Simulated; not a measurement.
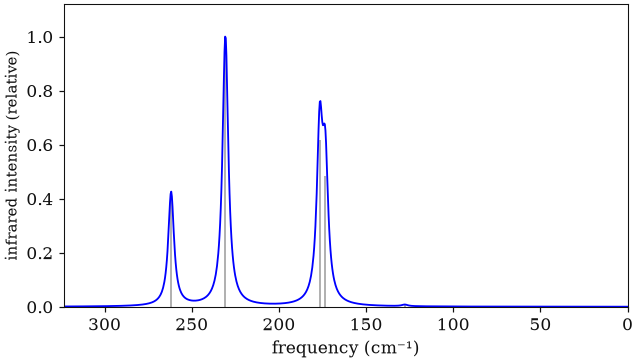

The plot gives the computed infrared spectrum of the zone-centre phonons. Lines are broadened by Lorentzians of 4 cm⁻¹ full width; the spectrum is scaled to its strongest line. These are zero-field (TO) frequencies; inactive modes don't show.

Computed with an electronic-structure code: perturbation theory at the zone centre of a relaxed insulator, optical modes (intensities summed over a level), dielectric tensors and Born charges, a negative frequency is imaginary, spin-unpolarised plane waves. Level: PBEsol.

For which of these solids was it computed?
A. Cd₂SeS, P3m1 (No. 156), 26.4 Å³/atom
B. NaLuO₂, R-3m (No. 166), 13.0 Å³/atom
C. AgRhO₂, R-3m (No. 166), 12.5 Å³/atom

A, Cd₂SeS: strongest line at 230.7, highest clear line at 261.8 cm⁻¹. The others give: NaLuO₂, strongest line at 258.4, highest clear line at 359.0 cm⁻¹; AgRhO₂, strongest line at 569.7, highest clear line at 603.0 cm⁻¹.

For AgRhO₂, limits of the calculation: response not fully shown to be converged on the k mesh.

For Cd₂SeS, limits of the calculation: response not fully shown to be converged on the k mesh.

Time and hardware: 3 timed runs behind this (PBEsol phonon) took 4 to 5.6 min of wall time each, on 2 threads of Arm Neoverse V1. Launch command: `dft run input.yaml --threads 2 --pin off --max-ram 2211MiB --backend cpu --events-out ev --progress --plain --runs-dir out`. The hosts were shared with other jobs. The program was a development build.
